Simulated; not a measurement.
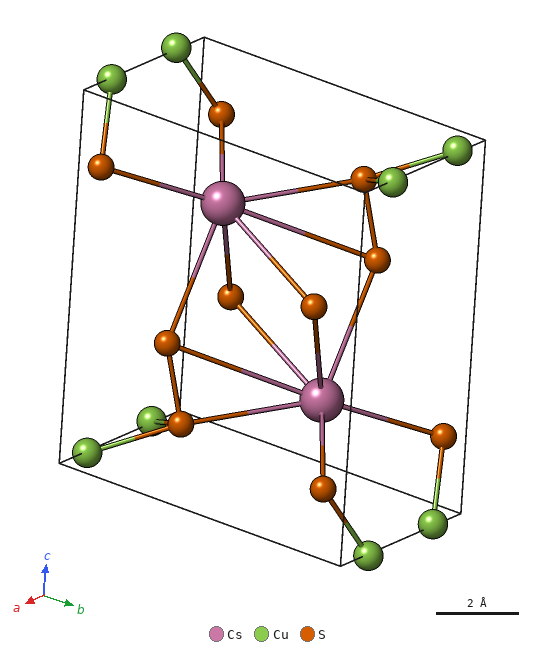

The crystal in a ball-and-stick representation, seen from a general direction. The lines enclose the conventional unit cell; boundary atoms appear with their images.

Q: What composition does the cell have?

A: CsCuS4. The cell holds 2 Cs, 2 Cu, 8 S, counting shared atoms by their share.

Q: Identify the Bravais lattice.

A: Primitive triclinic.

Q: Identify the space group.

A: P-1 (No. 2).

Q: How do the bonded atoms link up through the crystal?

A: With all bonds counted the structure is a three-dimensional framework. Leaving out the bonds to Cs, what remains is CuS4 chains along [100].

Provenance: a structure as deposited in the Crystallography Open Database, scaled to 103.4 % of the listed volume; not relaxed. A calculation with the program used it as input.

Run time: the run behind this (12 atoms in its input) took 27 s of wall time on one thread (processor not recorded). The program was a development build.
